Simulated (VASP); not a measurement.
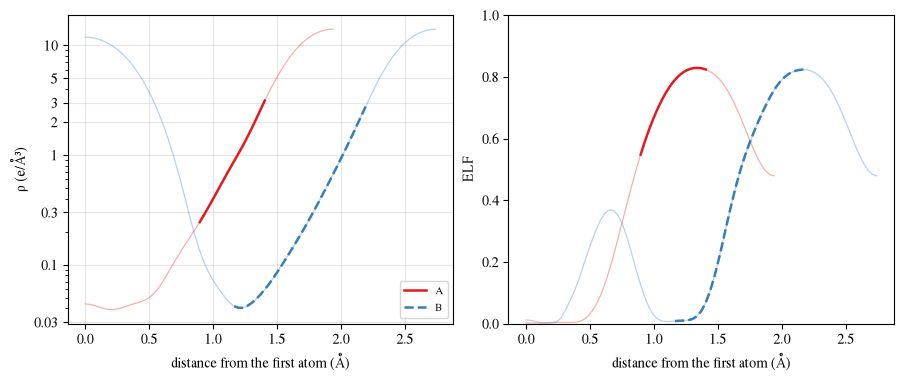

*NaMgF₃. Valence pseudo-density and ELF along straight lines between neighbouring atoms. Thin, pale parts lie inside the atomic spheres.*

Space group Pm-3m.

All numbers below come from Kohn-Sham DFT of a periodic cell, r2SCAN, VASP PAW PBE potentials, recommended (VASP 6.6.1).

The density is the valence pseudo-density of a PAW calculation; it isn't the true density close to the nuclei.

```yaml
crystal:
  lattice:
    - [3.87600, 0.00000, 0.00000]
    - [0.00000, 3.87600, 0.00000]
    - [0.00000, 0.00000, 3.87600]
  atoms:
    - { symbol: Na, position: [0.00000, 0.00000, 0.00000] }
    - { symbol: Mg, position: [0.50000, 0.50000, 0.50000] }
    - { symbol: F, position: [0.50000, 0.50000, 0.00000] }
    - { symbol: F, position: [0.00000, 0.50000, 0.50000] }
    - { symbol: F, position: [0.50000, 0.00000, 0.50000] }
```

> Which curve belongs to which contact (Mg–F and Na–F)? The first atom named is at distance zero.

Curve A: Mg–F (1.94 Å): ρ at the midpoint is about 0.34 e/Å³; the ELF peaks at about 0.85 in the valence shell of F, 0.6 Å from its nucleus, and falls to about 0.35 next to Mg; a closed-shell, largely ionic contact. Curve B: Na–F (2.74 Å): ρ at the midpoint is about 0.05 e/Å³, with its minimum of 0.04 e/Å³ about 1.2 Å from Na; the ELF is about 0.05 at the midpoint; an ionic contact with no shared pair.

Run time: the r2SCAN single point behind this (5 atoms in its input) took 36 s on one MPI rank of Intel Xeon Platinum 8559C (Emerald Rapids). The command was `mpirun -np 1 vasp_std > vasp.out`. The host was shared with other jobs, which can slow a run.
